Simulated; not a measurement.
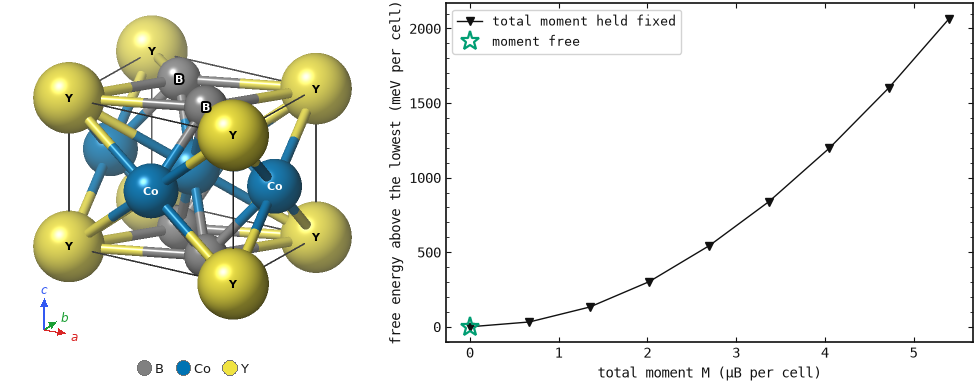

Beside the plot: the structure in its conventional cell.

Fixed-spin-moment scan.
The run: YCo$_{3}$B$_{2}$ (P6/mmm, 6 atoms in the cell), by DFT, PBE, PAW, plane waves, scalar-relativistic; cutoff 420 eV, 5×5×8 k-mesh, Fermi–Dirac smearing of 0.1 eV, collinear spins.

What does the curve say about the magnetic state?

Answer. Among the held moments the energy is lowest at M = 0 μB. The best free run ends at M = 0.0 μB, at or below every held value. Antiparallel orders weren't tried, and these are the states found from these starts; lower ones may exist.

Cost: 11 timed runs behind this (inputs of 6 atoms) took 2.5 to 10 s of wall time each (median 8.2 s), on 2 threads (processor not recorded). The program was a development build.
